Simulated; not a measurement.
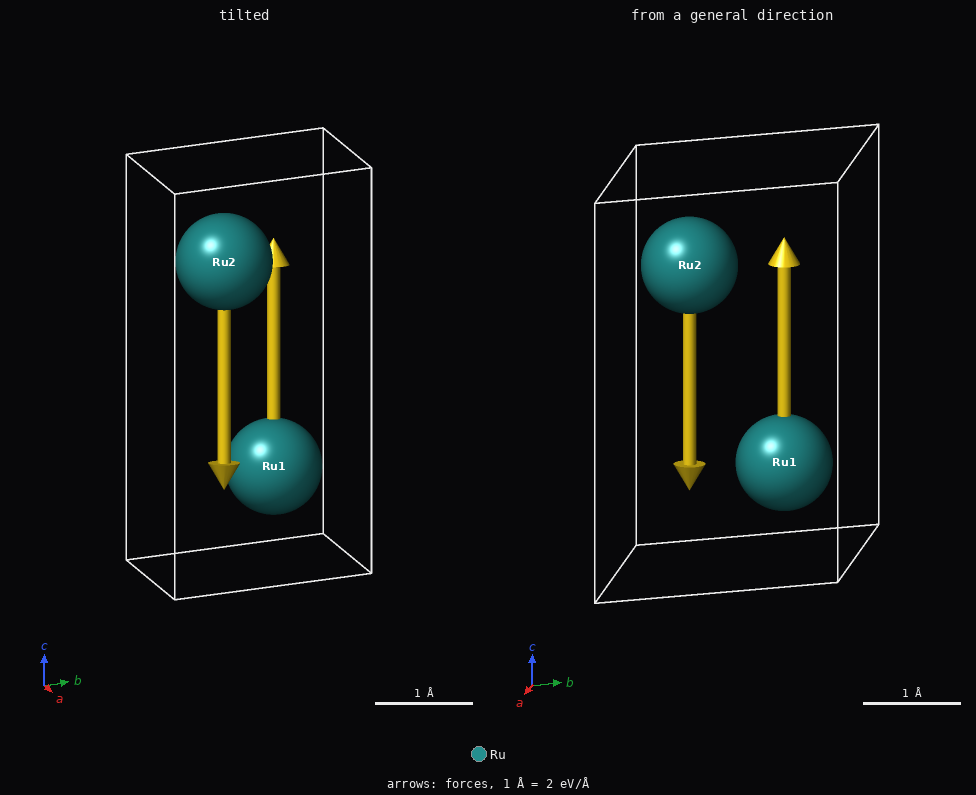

The crystal in a spheres-only representation, seen slightly off an axis and from a general direction. The simulation cell is outlined; an atom on or near a face, edge or corner is repeated at each equivalent position. The arrows are the computed forces on the atoms.

System: Ru. Level of theory and settings: unnamed code, DFT PBEsol, scalar-relativistic, plane waves, PAW, a cutoff energy of 420 eV, k-grid 24×24×14, Gaussian smearing of 0.15 eV, no spin polarisation.

Q: Is this geometry relaxed?

A: No. The atoms still feel forces of up to about 3.8 eV/Å, far above a usual threshold of 0.01 to 0.03 eV/Å.

Q: Which atom is pushed hardest?

A: Ru1 and Ru2, about 3.8 eV/Å.

Origin of the cell: a structure as deposited in the Crystallography Open Database. The cell was then strained or its atoms displaced on purpose. The program was used for an electronic-structure calculation on it.

The PBEsol single point behind this (2 atoms in its input) took 26 s of wall time on 2 threads of AMD EPYC (Zen 3), with a peak memory of 0.62 GiB. The host was shared with other jobs. The program was a development build.
